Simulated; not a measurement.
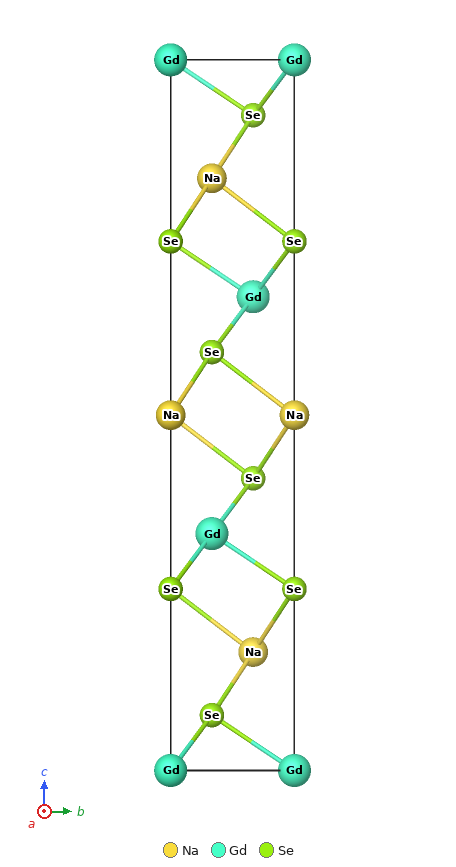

Crystal structure, ball-and-stick style, seen along the a axis. The parallelepiped is the conventional unit cell.

The lattice constants are a = 4.10 Å, b = 4.10 Å, c = 20.39 Å, α = 90.00°, β = 90.00°, γ = 120.00°.

Bonding distances used: Gd–Se up to 3.59 Å, Na–Se up to 3.72 Å (cut-off distances).

The composition is NaGdSe₂.

To which lattice type does it belong?

Rhombohedral (trigonal R) lattice; the crystal system is trigonal.

How far does the bonding extend?

With all bonds counted the structure is a three-dimensional framework. Leaving out the bonds to Na, what remains is GdSe2 layers parallel to (001).

Provenance: a structure listed in the Materials Project. The cell was then strained or its atoms displaced on purpose. It went into a calculation with the program.

Cost: the run behind this (4 atoms in its input) took 3.8 s on 2 threads of AMD EPYC 9R45 (Zen 5), with a peak memory of 0.68 GiB. The host was shared with other jobs. The program was a development build.
